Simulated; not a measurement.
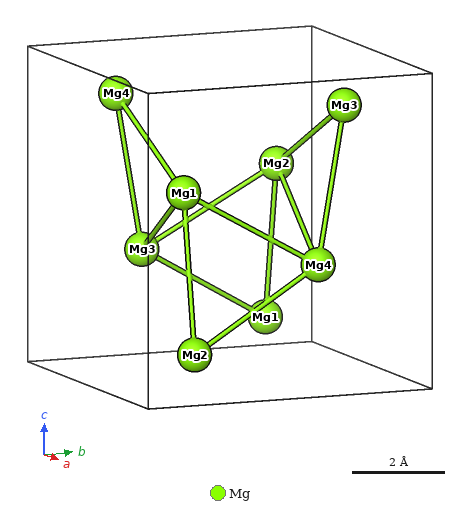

The starting point is a symmetric starting cell of Mg (made from another compound by putting Mg in place of Hg). Style: ball-and-stick. Shown: the conventional cell (2 times the calculation's cell), slightly off an axis. Lengths and directions refer to the drawn axes.

The calculation used DFT PBE, scalar-relativistic, plane waves, PAW. Set-up: plane-wave cutoff 420 eV; k-point mesh 10 × 10 × 10; occupations gaussian; smearing width 0.1 eV; no spin polarisation.

The variant: All lengths are scaled by −2.5 % (volume −7.3 %), the atoms keeping their fractional coordinates. No relaxation follows. The starting cell wasn't computed here and needn't be at equilibrium, so the pressure needn't be due to the change alone.

Input
```yaml
crystal:
  lattice:
    - [-3.2754857488, 3.2754857488, 3.3948007131]
    - [3.2754857488, -3.2754857488, 3.3948007131]
    - [3.2754857488, 3.2754857488, -3.3948007131]
  atoms:
    - { symbol: Mg, position: [0.875, 0.329267, 0.954267] }
    - { symbol: Mg, position: [0.375, 0.920733, 0.045733] }
    - { symbol: Mg, position: [0.670733, 0.625, 0.545733] }
    - { symbol: Mg, position: [0.079267, 0.125, 0.454267] }
basis:
  ecutwfc: 420
kpoints:
  mp_grid: { grid: [10, 10, 10] }
hamiltonian:
  xc: pbe
scf:
  occupations: { method: gaussian, width: 0.1 }
output:
  forces: true
  stress: true
  eigenvalues: true
```

Command:
```bash
dft run input.yaml --threads 1 --pin off --max-ram 1331MiB --backend cpu --events-out ev --progress --plain --runs-dir out
```

> What does the calculation give for the changed structure?

The pressure is −5.3 GPa (not all of it need come from the change, since the unchanged cell can be under pressure at this level too). The largest forces, 0.022 eV/Å, act on Mg1, Mg2, Mg3 and Mg4. Some distances before and after: Mg–Mg 3.530 → 3.439 to 3.447 Å. The space group stays I-42d (No. 122).

The changed structure in the same view:

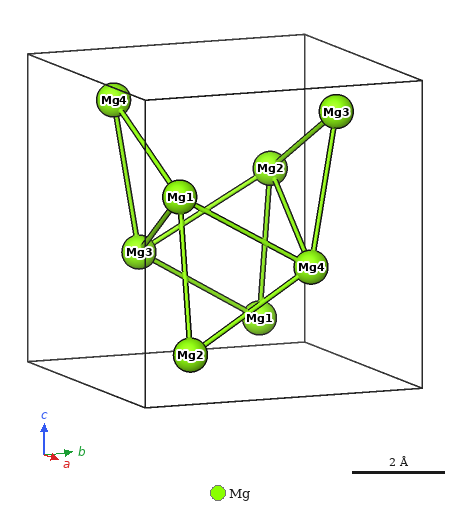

The PBE single point behind this (4 atoms in its input) took 32 s of wall time on one thread (processor not recorded). The program was a development build.
